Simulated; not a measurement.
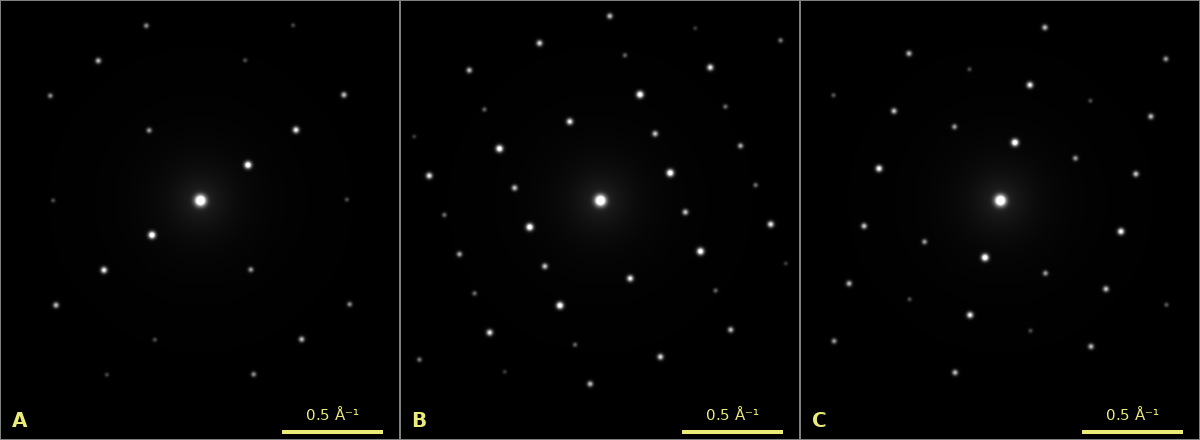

Simulated selected-area electron diffraction patterns (120 kV, kinematic approximation, thin crystal, B = 0.5 Å² for all atoms).

All three come from SnO₂, space group P4_2/mnm (No. 136), a = 4.76 Å, c = 3.20 Å. Structure: the geometry relaxed with DFT r2SCAN, scalar-relativistic, plane waves, PAW.

Question: Assign the zone axes [101], [110], [112] to A, B and C.

Answer: A is [112]: rectangular net of 1 -1 0 at d = 3.37 Å and 1 1 -1 at d = 2.32 Å, at 90.0°. B is [101]: rectangular net of 0 1 0 (itself extinct) at d = 4.76 Å and 1 0 -1 at d = 2.66 Å, at 90.0°. C is [110]: rectangular net of 1 -1 0 at d = 3.37 Å and 0 0 1 (itself extinct) at d = 3.20 Å, at 90.0°.

The r2SCAN cell relaxation behind this (6 atoms in its input) took 27 s on one thread of Arm Neoverse V2, with a peak memory of 0.54 GiB. The host was shared, and the program was a development build.
